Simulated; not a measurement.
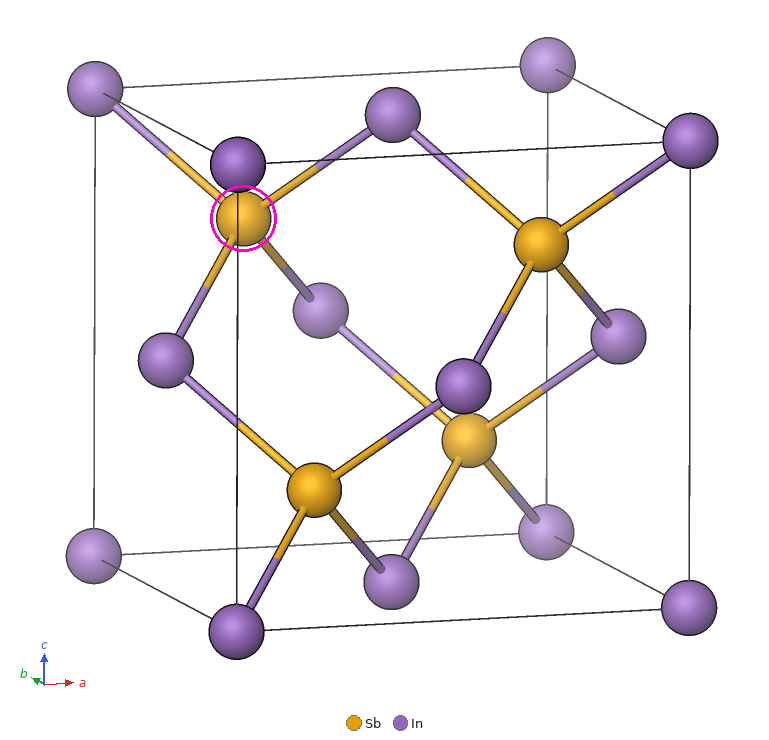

A ball-and-stick rendering, viewed slightly off an axis. Atoms at the boundary of the drawn cell (a repeat of the simulation cell) (the box) are drawn once for each face, edge or corner they touch.

What is the chemical formula?

Answer. InSb. The cell holds 4 In, 4 Sb, counting shared atoms by their share.

What sits at the ringed site, and what is around it?

Answer. It is an antimony atom, bonded to four In in a tetrahedral arrangement.

Is the bonded network molecular, chain-like, layered or three-dimensional?

Answer. The bonds build a three-dimensional framework.

From which higher-symmetry structure does this one deviate slightly?

Answer. Strictly the space group is Imm2 (No. 44, within 0.01 Å). It is a distorted form of a face-centred cubic structure, space group F-43m (No. 216) within 0.25 Å: zinc blende (sphalerite type).

It goes back to a structure as deposited in the Crystallography Open Database. The cell was then strained or its atoms displaced on purpose. The program was used for an electronic-structure calculation on it.

The PBEsol single point behind this (2 atoms in its input) took 5.2 s (wall time) on 4 threads (processor not recorded). The program was a development build.
